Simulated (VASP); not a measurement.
The compound is CaF₂ (space group P4/mmm, No. 123), taken as a cell listed in the Materials Project, as set up for an electronic-structure calculation.

```yaml
crystal:
  lattice:
    - [3.74957, 0.00000, 0.00000]
    - [0.00000, 3.74957, 0.00000]
    - [0.00000, 0.00000, 3.02289]
  atoms:
    - { symbol: Ca, position: [0.00000, 0.00000, 0.50000] }
    - { symbol: F, position: [0.50000, 0.00000, 0.00000] }
    - { symbol: F, position: [0.00000, 0.50000, 0.00000] }
```

Describe how the polyhedra about Ca are linked (bonds: Ca–F below 2.7 Å).

Ca: CaF8 cube, sharing corners with eight neighbours, edges with four neighbours and faces with two neighbours.

They form a three-dimensional framework of corner-, edge- and face-sharing cubes.

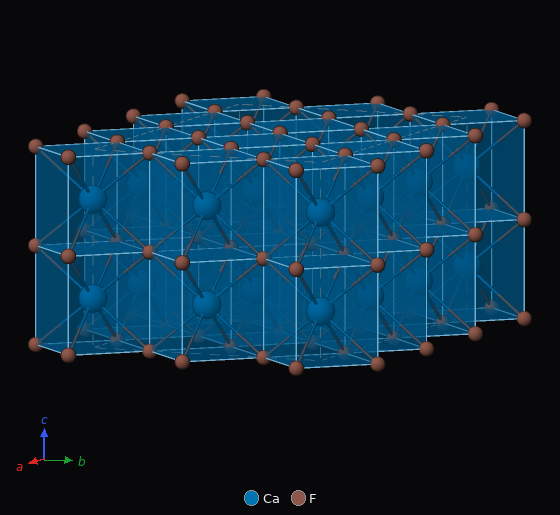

Polyhedra are drawn about Ca (bonds: Ca–F below 2.7 Å); other atoms are plain spheres.

Run time: the PBE single point behind this (3 atoms in its input) needed 30 s of wall time on one MPI rank of Intel Xeon Platinum 8488C (Sapphire Rapids). The command was `mpirun -np 1 vasp_std > vasp.out`. The host was shared, so the time is rough.
